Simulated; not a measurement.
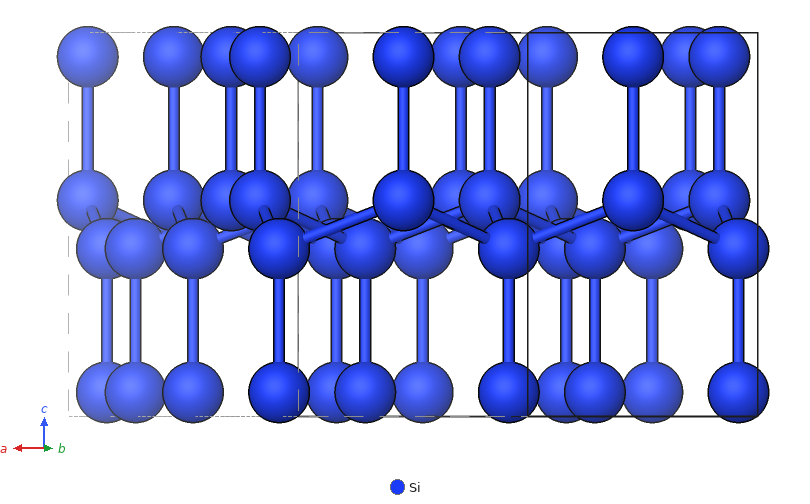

Drawn in the ball-and-stick manner and seen along [110]. Solid lines give the conventional unit cell, repeated here 2×1×1 times.

Size of the cell: a = 3.80 Å, b = 26.34 Å, c = 6.29 Å, α = 90.00°, β = 90.00°, γ = 90.00°.

The composition is Si.

### What are the crystal system and the lattice centring?

Base-centred orthorhombic.

### What is the topology of the bonding, in broad terms?

The contacts within bonding distance build Si layers parallel to (010).

### How many bonded neighbours has each element?

The coordination, counted out to bonding distance, is Si 3 to 4 (mean 3.8).

It goes back to a structure listed in the Materials Project. The cell was then strained or its atoms displaced on purpose. A calculation with the program used it as input.

The LDA single point behind this (16 atoms in its input) took 11 s (wall time) on 2 threads of Intel Xeon 6975P-C (Granite Rapids), with a peak memory of 0.87 GiB. The host was shared, so the time is rough. The program was a development build.
